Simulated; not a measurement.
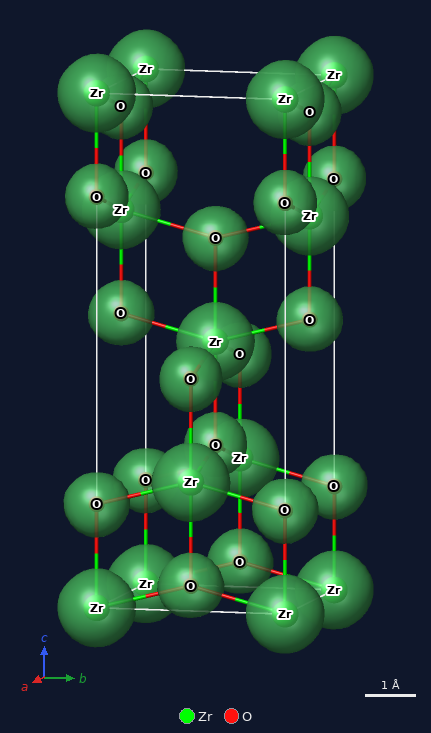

ZrO2. Isosurface of the valence pseudo-density at 1.5 e/Å³ (green), seen slightly off an axis. Sticks mark near contacts.

Space group I4₁/amd; a cell that goes back to a database of computed crystals (as listed there, or changed since), not necessarily the ambient phase.

All numbers below come from an electronic-structure code, DFT LDA, scalar-relativistic, plane waves, PAW.

Core electrons are frozen (PAW), and the valence fields are smoothed inside the atomic spheres.

Which contacts does the surface bridge?

Answer. At this value the density breaks into separate islands; it holds about 55 % of the electrons treated as valence (semicore included). It bridges none of the near contacts. It is pinched off along the sampled Zr–O (2.05 Å) and Zr–O (2.13 Å) contacts. On the grid the lowest density along these lines, outside the cores, is 0.73 e/Å³ (Zr–O, 2.05 Å) and 0.61 e/Å³ (Zr–O, 2.13 Å).

Metal or insulator at this level of theory?

Answer. It is gapped, with a Kohn–Sham gap of 3.9 eV at the computed k-points, an upper bound to the gap of this method.

Cost: a run of the LDA single point behind this (6 atoms in its input) took 6.5 s of wall time on 2 threads of Intel Xeon Platinum 8375C (Ice Lake), with a peak memory of 0.47 GiB. The host was shared, and the program was a development build.
